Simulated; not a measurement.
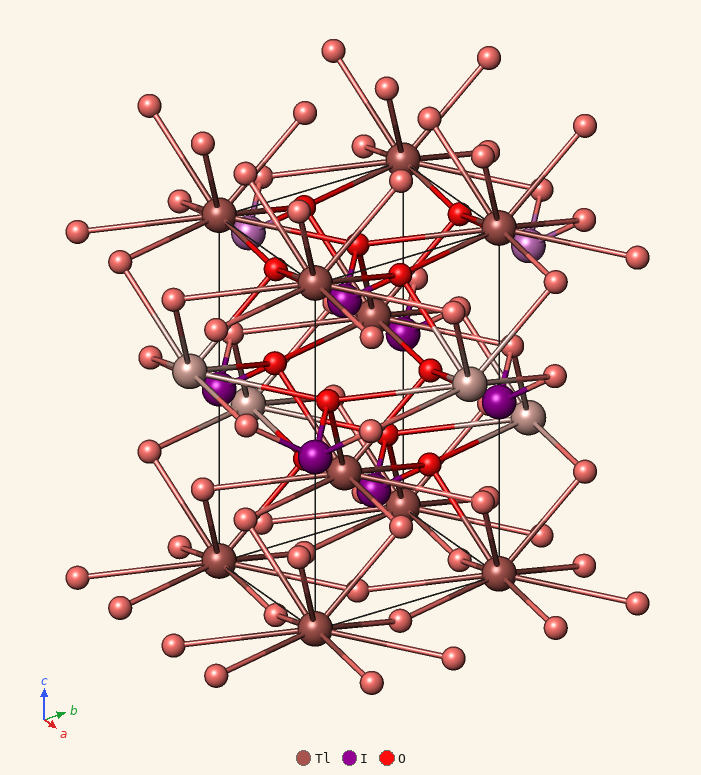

Ball-and-stick model, viewed slightly off an axis. The lines enclose the conventional unit cell; boundary atoms appear with their images. Neighbours across the faces are drawn wherever a bond reaches them, in fainter colours.

TlIO$_{3}$, space group R3m (No. 160), a = 6.258 Å, b = 6.258 Å, c = 7.863 Å, α = 90.00°, β = 90.00°, γ = 120.00°. The initial geometry was a structure listed in the Materials Project. Earlier steps of the study, as a rule a relaxation of our own, may have changed the cell and positions, so they can lie some per cent off the listed ones. The program was used for an electronic-structure calculation on it.

This one geometry was computed with an electronic-structure code (DFT, plane waves, PAW) at six levels of theory: PBE0, PBE, LC-wPBE, LDA, PBE with spin-orbit coupling and r2SCAN.

Which level gives the highest pressure at this volume, and what does that say about its equilibrium volume?

Answer. Highest: PBE (5.0 GPa) and PBE with spin-orbit coupling (5.0 GPa), which points to the largest equilibrium volume. Lowest, with the smallest volume: LC-wPBE (-1.9 GPa) and LDA (-2.0 GPa). Levels within 0.5 GPa of each other can't be told apart.

How does the band gap change with the level of theory?

Answer. PBE with spin-orbit coupling: a gap of 2.43 eV, direct; LDA: a gap of 2.60 eV, indirect, though the smallest direct gap is only 2 meV larger; PBE: a gap of 2.67 eV, indirect, though the smallest direct gap is only 1 meV larger; r2SCAN: a gap of 2.98 eV, direct; PBE0: a gap of 4.38 eV, direct; LC-wPBE: a gap of 8.62 eV, direct.

Collect the results in a table.

Answer.
| level | cutoff (eV) | k-mesh of the run's cell | gap (eV) | pressure (GPa) |
| --- | --- | --- | --- | --- |
| PBE0 | 420 | 4×4×4 | 4.38 | 0.5 |
| PBE | 420 | 6×6×6 | 2.67 | 5.0 |
| LC-wPBE | 420 | 4×4×4 | 8.62 | -1.9 |
| LDA | 420 | 6×6×6 | 2.60 | -2.0 |
| PBE with spin-orbit coupling | 420 | 6×6×6 | 2.43 | 5.0 |
| r2SCAN | 500 | 6×6×6 | 2.98 | 1.1 |

Gaps are taken on the k-mesh, the band path or extra points of each run.

Timing: 6 timed runs behind this (inputs of 5 atoms) took 2.3 to 45 s of wall time each (median 11 s), on 4 threads of Arm Neoverse V2. For example: LDA single point, 2.3 s; PBE band structure, 3.5 s; r2SCAN single point, 6.1 s; LC-wPBE single point, 27 s; PBE0 single point, 45 s. Launch command: `dft run input.yaml --threads 4 --pin off --max-ram 5529MiB --backend cpu --events-out ev --progress --plain --runs-dir out`. Each time covers all that its run computed. The hosts were shared, and the program was a development build.
